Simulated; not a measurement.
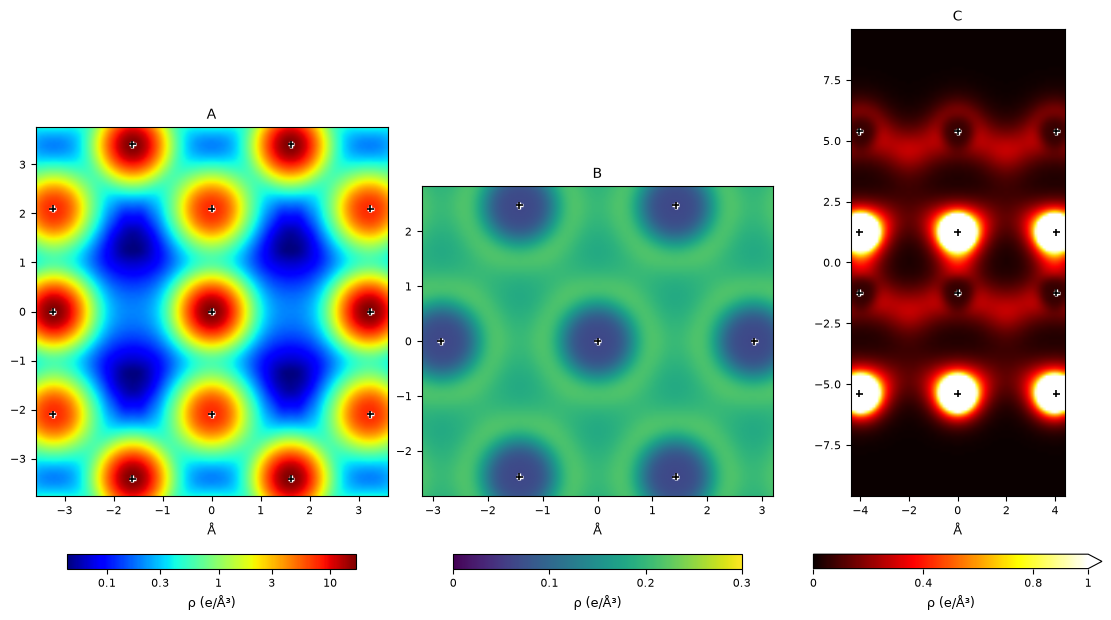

The valence pseudo-density of 3 systems, each on a plane through atoms (crosses mark nuclei in the plane).

The calculation used an electronic-structure code, DFT PBE, scalar-relativistic, plane waves, PAW.

System 1: Al, the (111) plane of the conventional cell. Space group Fm-3m; computed without spin polarisation.

System 2: SnO2, the (110) plane of the conventional cell. Space group P4₂/mnm; a cell that goes back to a database of computed crystals (as listed there, or changed since), not necessarily the ambient phase.

```xyz
6
Lattice="4.8272 0.0000 0.0000 0.0000 4.8272 0.0000 0.0000 0.0000 3.2382" Properties=species:S:1:pos:R:3 pbc="T T T"
Sn    2.4136    2.4136    1.6191
Sn    0.0000    0.0000    0.0000
O     0.9337    3.8935    1.6191
O     3.8935    0.9337    1.6191
O     1.4799    1.4799    0.0000
O     3.3473    3.3473    0.0000
```

System 3: AlAs (slab), the (11̄0) plane of the calculation cell, a cut from vacuum to vacuum. Not relaxed (largest force 0.7 eV/Å).

```xyz
8
Lattice="4.0417 0.0000 0.0000 -2.0208 3.5002 0.0000 0.0000 0.0000 25.7945" Properties=species:S:1:pos:R:3 pbc="T T T"
As    0.0000    2.3335    7.5000
Al    2.0208    1.1667    8.3327
As    2.0208    1.1667   10.8205
Al    0.0000    2.3335   11.6534
As    0.0000    2.3335   14.1411
Al    2.0208    1.1667   14.9740
As    2.0208    1.1667   17.4618
Al    0.0000    2.3335   18.2945
```

Q: Which map belongs to which system?

A: Panel A is system 2, SnO2: the plane holds Sn and O. Sn–O (2.09 Å): the density is about 0.61 e/Å³ at the midpoint. Panel B is system 1, Al: the plane holds Al. Al–Al (2.86 Å): the density is about 0.2 e/Å³ at the midpoint. Panel C is system 3, AlAs: the plane holds As and Al. Al–As (2.49 Å): ρ is about 0.44 e/Å³ halfway.

Wall time of the runs: PBE cell relaxation, 2.4 s on 2 threads; PBE single point (2 runs, 6 to 8 atoms), 4.5 to 32 s each on 1 to 4 threads. They ran on Arm Neoverse V1 or Intel Xeon Platinum 8259CL (Skylake/Cascade Lake). Launch command of the longest: `dft run input.yaml --threads 1 --pin off --max-ram 2560MiB --backend cpu --events-out ev --progress --plain --runs-dir out`. Each time covers all that its run computed. The hosts were shared, so the times are rough. The program was a development build.
